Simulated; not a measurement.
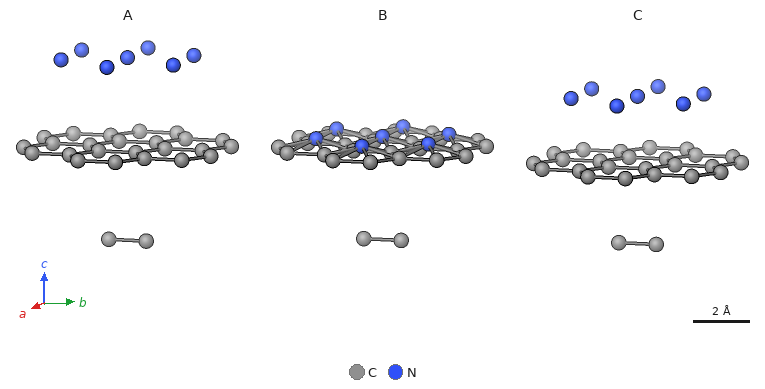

3 geometries from one constrained relaxation of a slab of composition C₈N (cut from the Fmmm phase), in shuffled order. Style: ball-and-stick. Shown: the atoms within 4.2 Å of the atom that moves most (axes of the 3 × 3 repeat of the cell, outlined in the plane, without the vacuum), slightly off an axis.

Case: N put at a hollow C-C site. The slab is the (0 0 1) face of C with N on it. 4 atoms are held fixed.

These are results of DFT PBE+D3(BJ), scalar-relativistic, plane waves, PAW, not measurements. Settings: plane-wave cutoff 420 eV; k-point mesh 12 × 12 × 1; occupations gaussian; smearing width 0.1 eV; no spin polarisation; dipole correction; atoms relaxed in a fixed cell; force threshold 0.03 eV/Å; at most 70 steps.

**Put them in the order of the run, from the start to the converged end.**

B, C, A. They are steps 0, 8, 16, at +12.024 eV per cell of the calculation, +0.285 eV per cell of the calculation relative to the last. After 16 geometry steps the energy has fallen by 12.024 eV per cell of the calculation. The largest force component goes from 16 to 0.0093 eV/Å. The largest move is that of the N atom, 2.89 Å along the normal (+c). By element the largest moves are N 2.89 Å, C 0.02 Å. The cell stays as it was. Some distances before and after: C–N 1.473 → 3.570 Å. Near contacts open, among them: C–N (1.47 → 3.57 Å). Cost: 7.6 min on 2 threads of Intel(R) Xeon(R) Processor @ 2.50GHz (Skylake/Cascade Lake), on a shared host, peak memory 0.51 GiB.

Limits of the set-up: the cell has an odd number of electrons but was run without spin polarisation; the periodic images lie only 2.5 Å apart, so the values are limited by the cell's size.
